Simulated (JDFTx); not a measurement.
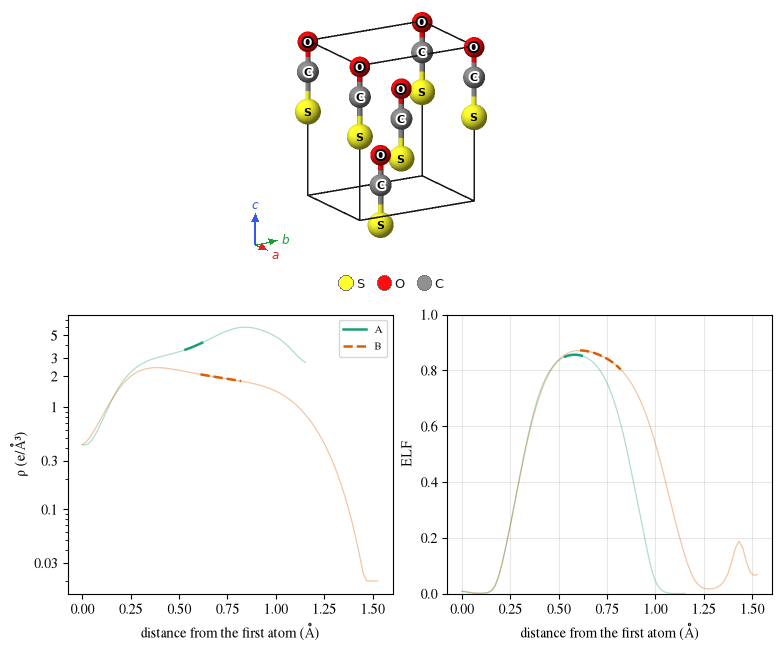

Figure. CSO. Valence charge density (pseudo) and ELF along straight lines between neighbouring atoms. Thin, pale parts lie inside the atomic spheres. The structure is drawn too.

Space group R3m; a cell that goes back to a database of computed crystals (as listed there, or changed since), not necessarily the ambient phase; not relaxed (largest force 1.9 eV/Å); computed pressure about 4 GPa in this cell.

Computed with JDFTx, Kohn-Sham DFT of a periodic cell, PBEsol, PseudoDojo-SR-PBEsol-0.4.1-standard.

In a pseudopotential calculation such maps are meaningful between the atoms, not at the nuclei.

### Which curve belongs to which contact (C–O and C–S)? The first atom named is at distance zero.

Curve A: C–O (1.15 Å): ρ at the midpoint is about 3.9 e/Å³; the ELF peaks at about 0.85 between the atoms (inside overlapping core regions, so only a guide); a multiple bond. Curve B: C–S (1.53 Å): the density is about 1.9 e/Å³ at the midpoint; the ELF peaks at about 0.85 between the atoms: a covalent bond.

A run of the PBEsol equation of state behind this (3 atoms in its input) took 3.4 min (wall time) on one thread of Arm Neoverse V2. The command was `jdftx -c 1 -i CSO.in -o CSO.out`. The host was shared, so the time is rough.
